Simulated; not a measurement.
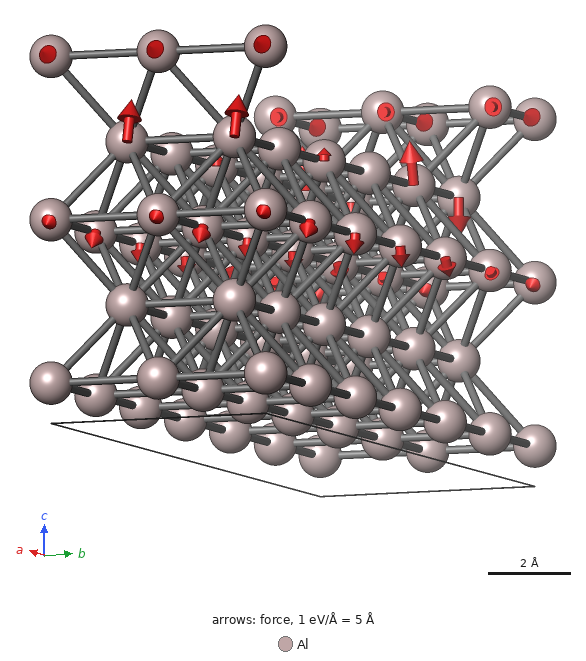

Starting geometry of a slab of composition Al (cut from the Fm-3m phase) with the computed forces as red arrows. Style: ball-and-stick. Shown: the 1 × 2 repeat of the cell, outlined in the plane, without the vacuum, from a free direction.

Case: stripe of 2 of 6 rows, two steps. 12 atoms are held fixed.

Theory: DFT PBE, scalar-relativistic, plane waves, PAW.

The input:
```yaml
crystal:
  lattice:
    - [17.1464492138, 0.0, 0.0]
    - [0.0, 2.8577415356, 0.0]
    - [0.0, 0.0, 20.0829136749]
  atoms:
    - { symbol: Al, position: [0.0, 0.0, 0.0746903574] }
    - { symbol: Al, position: [0.0833333333, 0.5, 0.1753096426] }
    - { symbol: Al, position: [0.1666666667, 1.0, 0.0746903574] }
    - { symbol: Al, position: [0.25, 0.5, 0.1753096426] }
    - { symbol: Al, position: [0.3333333333, 1.0, 0.0746903574] }
    - { symbol: Al, position: [0.4166666667, 0.5, 0.1753096426] }
    - { symbol: Al, position: [0.5, 1.0, 0.0746903574] }
    - { symbol: Al, position: [0.5833333333, 0.5, 0.1753096426] }
    - { symbol: Al, position: [0.6666666667, 1.0, 0.0746903574] }
    - { symbol: Al, position: [0.75, 0.5, 0.1753096426] }
    - { symbol: Al, position: [0.8333333333, 0.0, 0.0746903574] }
    - { symbol: Al, position: [0.9166666667, 0.5, 0.1753096426] }
    - { symbol: Al, position: [0.0, 0.0, 0.2759289278] }
    - { symbol: Al, position: [0.0833333333, 0.5, 0.376548213] }
    - { symbol: Al, position: [0.1666666667, 1.0, 0.2759289278] }
    - { symbol: Al, position: [0.25, 0.5, 0.376548213] }
    - { symbol: Al, position: [0.3333333333, 1.0, 0.2759289278] }
    - { symbol: Al, position: [0.4166666667, 0.5, 0.376548213] }
    - { symbol: Al, position: [0.5, 1.0, 0.2759289278] }
    - { symbol: Al, position: [0.5833333333, 0.5, 0.376548213] }
    - { symbol: Al, position: [0.6666666667, 1.0, 0.2759289278] }
    - { symbol: Al, position: [0.75, 0.5, 0.376548213] }
    - { symbol: Al, position: [0.8333333333, 0.0, 0.2759289278] }
    - { symbol: Al, position: [0.9166666667, 0.5, 0.376548213] }
    - { symbol: Al, position: [0.0, 0.0, 0.4771674982] }
    - { symbol: Al, position: [0.1666666667, 1.0, 0.4771674982] }
basis:
  ecutwfc: 420
kpoints:
  mp_grid: { grid: [2, 12, 1] }
hamiltonian:
  xc: pbe
scf:
  occupations: { method: gaussian, width: 0.1 }
output:
  forces: true
  eigenvalues: true
  populations: true
relax:
  adjacent_minimum: "off"
  f_tol: 0.02
  max_steps: 45
  constraints: [{ sites: [0, 1, 2, 3, 4, 5, 6, 7, 8, 9, 10, 11] }]
efield:
  axis: 3
  dipole_correction: true
  ramp_width: 0.04
```

Command:
```bash
dft run input.yaml --threads 4 --pin off --max-ram 12288MiB --backend cpu --events-out ev --progress --plain --runs-dir out
```

Question: Is this structure relaxed? If not, where do the atoms go?

Answer: It isn't relaxed: the largest force vector, on Al atoms, is 0.22 eV/Å. The atoms end up moving mostly along the starting forces (cosine between the two patterns 0.86). After 2 geometry steps the energy has fallen by 42.0 meV per cell of the calculation. The largest force component left free by the constraints goes from 0.22 to 0.0094 eV/Å. The largest moves, 0.12 Å, are those of Al16 and Al24. Al16 goes at 14° to the normal (+c side). The cell stays as it was. Some distances before and after: Al25–Al26 2.858 → 2.742 Å, Al13–Al24 2.858 → 2.943 Å, Al16–Al17 2.858 → 2.907 Å, Al13–Al14 2.858 → 2.810 Å. The run took 71 s on 4 threads of Arm Neoverse V2, on a shared host, peak memory 1.9 GiB.
